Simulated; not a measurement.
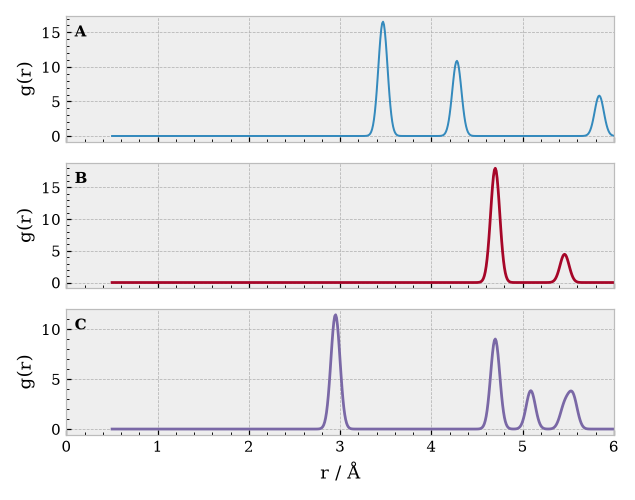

Partial pair correlation functions g(r) computed from the static structure of BaSn2, each distance broadened by a Gaussian of σ = 0.05 Å. It is based on the geometry relaxed with DFT PBE+D3(BJ), scalar-relativistic, plane waves, PAW.

Space group P-3m1 (No. 164). a = 4.701 Å, b = 4.701 Å, c = 5.463 Å, α = 90.00°, β = 90.00°, γ = 120.00°
```csv
atom,site,symmetry,x,y,z
Ba,1b,-3m.,0.0000,0.0000,0.5000
Sn,2d,3m.,0.6667,0.3333,0.8943
```

Question: Assign each lettered curve to its atom pair.

Answer: panel A is Ba–Sn (first distance 3.47 Å); panel B is Ba–Ba (first distance 4.70 Å); panel C is Sn–Sn (first distance 2.95 Å).

Question: Give the first two coordination shells of each pair (distances closer than 0.12 Å counted as one shell; neighbours averaged over all atoms of the first element).

Answer:
```json
{"pair": "Ba–Sn", "first shell (Å)": "3.47", "neighbours in it": "6 Sn per Ba", "second shell (Å)": "4.28", "neighbours in the second": "6"}
{"pair": "Ba–Ba", "first shell (Å)": "4.70", "neighbours in it": "6 Ba per Ba", "second shell (Å)": "5.46", "neighbours in the second": "2"}
{"pair": "Sn–Sn", "first shell (Å)": "2.95", "neighbours in it": "3 Sn per Sn", "second shell (Å)": "4.70", "neighbours in the second": "6"}
```

Time and hardware: the PBE+D3(BJ) cell relaxation behind this (3 atoms in its input) took 49 s on one thread (processor not recorded). The program was a development build.
